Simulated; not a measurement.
**Mn₃Sn: density, localisation and related maps**

Input file:

```
crystal:
  lattice:
    - [5.5797357678, 0.0, 0.0]
    - [-2.7898678839, 4.8321929213, 0.0]
    - [0.0, 0.0, 4.4679424311]
  atoms:
    - { symbol: Mn, position: [0.839410647, 0.678821294, 0.25], spin: 3.24 }
    - { symbol: Mn, position: [0.160589353, 0.839410647, 0.75], spin: 3.24 }
    - { symbol: Mn, position: [0.321178706, 0.160589353, 0.25], spin: 3.24 }
    - { symbol: Mn, position: [0.160589353, 0.321178706, 0.75], spin: 3.24 }
    - { symbol: Mn, position: [0.839410647, 0.160589353, 0.25], spin: 3.24 }
    - { symbol: Mn, position: [0.678821294, 0.839410647, 0.75], spin: 3.24 }
    - { symbol: Sn, position: [0.3333333333, 0.6666666667, 0.25], spin: -0.14 }
    - { symbol: Sn, position: [0.6666666667, 0.3333333333, 0.75], spin: -0.14 }
basis:
  ecutwfc: 420
kpoints:
  mp_grid: { grid: [6, 6, 8] }
  band_path:
    path:
      - [[0.0, 0.0, 0.0], [0.5, 0.0, 0.0], [0.33333333, 0.33333333, 0.0], [0.0, 0.0, 0.0], [0.0, 0.0, 0.5], [0.5, 0.0, 0.5], [0.33333333, 0.33333333, 0.5], [0.0, 0.0, 0.5]]
      - [[0.5, 0.0, 0.5], [0.5, 0.0, 0.0]]
      - [[0.33333333, 0.33333333, 0.5], [0.33333333, 0.33333333, 0.0]]
    npoints: 14
hamiltonian:
  xc: lda
scf:
  occupations: { method: gaussian, width: 0.1 }
  n_extra_bands: 20
output:
  forces: true
  stress: true
  eigenvalues: true
  populations: true
  dos: { projected: true, de: 0.02, nscf_kmesh: { grid: [9, 9, 12] } }
  bader: true
  write_density: true
  write_potential: true
  elf: true
  volumetric_format: npy
magnetization:
  spin_polarized: true
```

Command:

```sh
dft run input.yaml --threads 2 --pin off --max-ram 5120MiB --backend cpu --events-out ev --progress --plain --runs-dir out
```

Below, planes, directions and counts refer to the conventional cell (a = 5.58 Å, b = 5.58 Å, c = 4.47 Å, α = 90.00°, β = 90.00°, γ = 120.00°).

Space group P6₃/mmc; not relaxed (largest force 0.7 eV/Å); computed pressure about −20 GPa in this cell; the SCF solution may not be the lowest one; the program warned that another magnetic order may lie lower; spin-polarised.

These are results of DFT LDA, scalar-relativistic, plane waves, PAW, not measurements.

In a PAW calculation such maps are meaningful between the atoms, not at the nuclei.

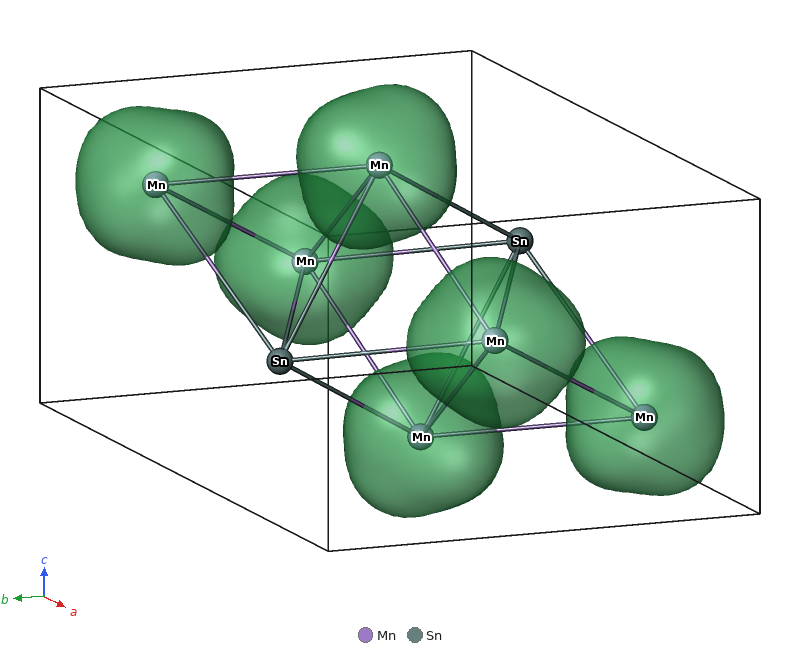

Figure 1. Isosurfaces of the spin density (up minus down) at +0.06 (green) and −0.06 e/Å³ (red), seen at an oblique angle. Sticks mark near contacts.

### Describe the spin distribution.

The largest spin moments sit on Mn: +2.2 μB (×6) in one cell of 8 atoms, with smaller moments on Sn (up to −0.08 μB): parallel moments (a ferromagnetic arrangement) in this solution. The cell of the calculation (8 atoms) carries 13.7 μB of net spin moment. Only one sign reaches the isovalue.

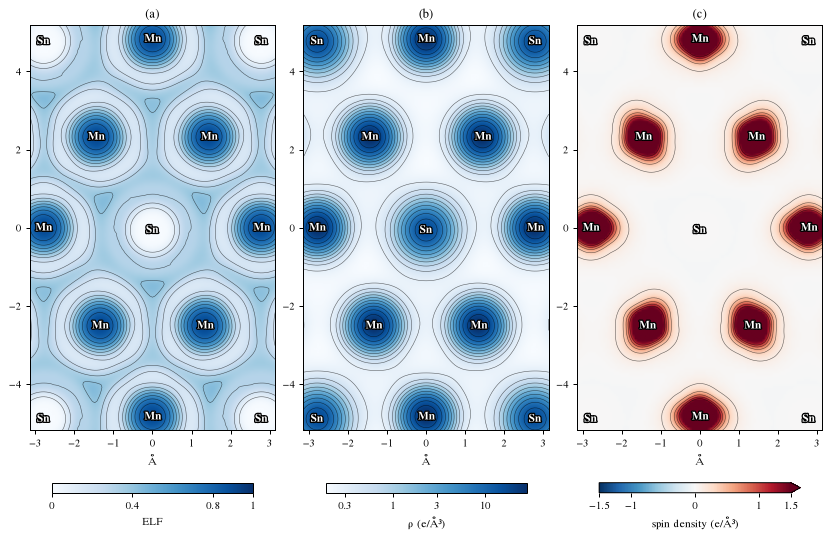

Figure 2. (a) electron localisation function; (b) valence electron density; (c) magnetisation density (up minus down) on the (001) plane of the conventional cell.

### Describe what can be read from this map.

The plane passes through Mn and Sn nuclei. Mn–Mn (2.69 Å): ρ is about 0.27 e/Å³ halfway; the ELF is about 0.35 at the midpoint. Mn–Sn (2.79 Å): ρ is about 0.26 e/Å³ halfway; the ELF is about 0.35 at the midpoint. Mn–Mn (2.89 Å): ρ is about 0.21 e/Å³ halfway; the ELF is about 0.35 at the midpoint. Between the atoms the lowest density in this plane is 0.18 e/Å³. The features right at Mn lie inside the PAW spheres, where the map follows smoothed inner orbitals and isn't to be read closely.

### What Bader charges does the calculation give?

Electrons move from Mn towards Sn. Bader charges: Mn +0.06 and Sn −0.17 e.

Timing: the LDA single point behind this (8 atoms in its input) took 7.2 min (wall time) on 2 threads of Arm Neoverse V1, with a peak memory of 2.1 GiB. The host was shared, and the program was a development build.
